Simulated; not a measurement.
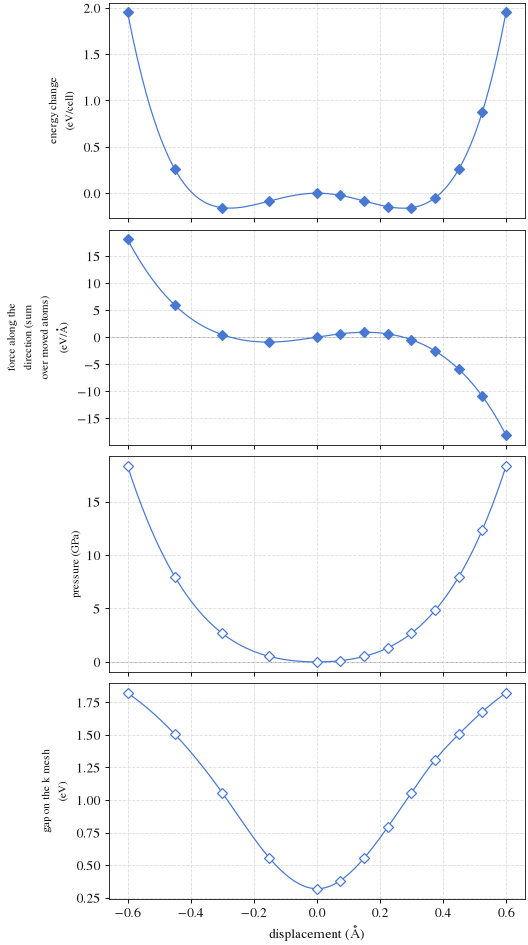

Plotted: energy change, force along the direction (sum over moved atoms), pressure and gap on the k mesh against displacement for Ta₂O₅, space group Pmmm (No. 47).

Cell as given: a = 3.670 Å, b = 3.859 Å, c = 6.433 Å, α = 90.00°, β = 90.00°, γ = 90.00°; 7 atoms.

Calculation: one atom of a crystal moved along a line, all else fixed, by plane-wave density functional theory with PAW datasets, free energies less that of the undisturbed cell, pressure positive in compression; scalar-relativistic. Level: PBEsol, no spin polarisation.

- wave cutoff: 420 eV
- k mesh: 10×10×6
- occupations: Gaussian
- smearing width: 0.03 eV
- k shift: (0, 0, 0) (mesh steps)
- start: relaxed
- moved atom: 1
- direction: (−0.8467, 0, 0.5321) (Cartesian unit vector)

The points at displacement −0.45, −0.15, 0.3 and 0.6 follow from computed ones by symmetry.

The numbers behind the figure:

```json
{"displacement (Å)": "-0.600", "energy change (eV/cell)": "1.95", "force along the direction (sum over moved atoms) (eV/Å)": "18.1", "pressure (GPa)": "18.3", "gap on the k mesh (eV)": "1.821"}
{"displacement (Å)": "-0.450", "energy change (eV/cell)": "0.26", "force along the direction (sum over moved atoms) (eV/Å)": "5.9", "pressure (GPa)": "8.0", "gap on the k mesh (eV)": "1.504"}
{"displacement (Å)": "-0.300", "energy change (eV/cell)": "-0.16", "force along the direction (sum over moved atoms) (eV/Å)": "0.5", "pressure (GPa)": "2.7", "gap on the k mesh (eV)": "1.056"}
{"displacement (Å)": "-0.150", "energy change (eV/cell)": "-0.08", "force along the direction (sum over moved atoms) (eV/Å)": "-0.9", "pressure (GPa)": "0.5", "gap on the k mesh (eV)": "0.554"}
{"displacement (Å)": "0.000", "energy change (eV/cell)": "0.00", "force along the direction (sum over moved atoms) (eV/Å)": "0.0", "pressure (GPa)": "0.0", "gap on the k mesh (eV)": "0.319"}
{"displacement (Å)": "0.075", "energy change (eV/cell)": "-0.02", "force along the direction (sum over moved atoms) (eV/Å)": "0.6", "pressure (GPa)": "0.1", "gap on the k mesh (eV)": "0.382"}
{"displacement (Å)": "0.150", "energy change (eV/cell)": "-0.08", "force along the direction (sum over moved atoms) (eV/Å)": "0.9", "pressure (GPa)": "0.5", "gap on the k mesh (eV)": "0.554"}
{"displacement (Å)": "0.225", "energy change (eV/cell)": "-0.15", "force along the direction (sum over moved atoms) (eV/Å)": "0.6", "pressure (GPa)": "1.3", "gap on the k mesh (eV)": "0.792"}
{"displacement (Å)": "0.300", "energy change (eV/cell)": "-0.16", "force along the direction (sum over moved atoms) (eV/Å)": "-0.5", "pressure (GPa)": "2.7", "gap on the k mesh (eV)": "1.056"}
{"displacement (Å)": "0.375", "energy change (eV/cell)": "-0.05", "force along the direction (sum over moved atoms) (eV/Å)": "-2.5", "pressure (GPa)": "4.8", "gap on the k mesh (eV)": "1.307"}
{"displacement (Å)": "0.450", "energy change (eV/cell)": "0.26", "force along the direction (sum over moved atoms) (eV/Å)": "-5.9", "pressure (GPa)": "8.0", "gap on the k mesh (eV)": "1.504"}
{"displacement (Å)": "0.525", "energy change (eV/cell)": "0.88", "force along the direction (sum over moved atoms) (eV/Å)": "-10.9", "pressure (GPa)": "12.4", "gap on the k mesh (eV)": "1.677"}
{"displacement (Å)": "0.600", "energy change (eV/cell)": "1.95", "force along the direction (sum over moved atoms) (eV/Å)": "-18.1", "pressure (GPa)": "18.3", "gap on the k mesh (eV)": "1.821"}
```

Limits of the calculation: atoms far too close at some points of the scan.

Run times: 9 of the runs behind this (PBEsol single point; inputs of 7 atoms) needed 6.9 to 23 s of wall time each (median 15 s), on 2 threads of Intel Xeon 6975P-C (Granite Rapids). Launch command: `dft run input.yaml --threads 2 --pin off --max-ram 5120MiB --backend cpu --events-out ev --progress --plain --runs-dir out`. The hosts were shared with other jobs. The program was a development build.
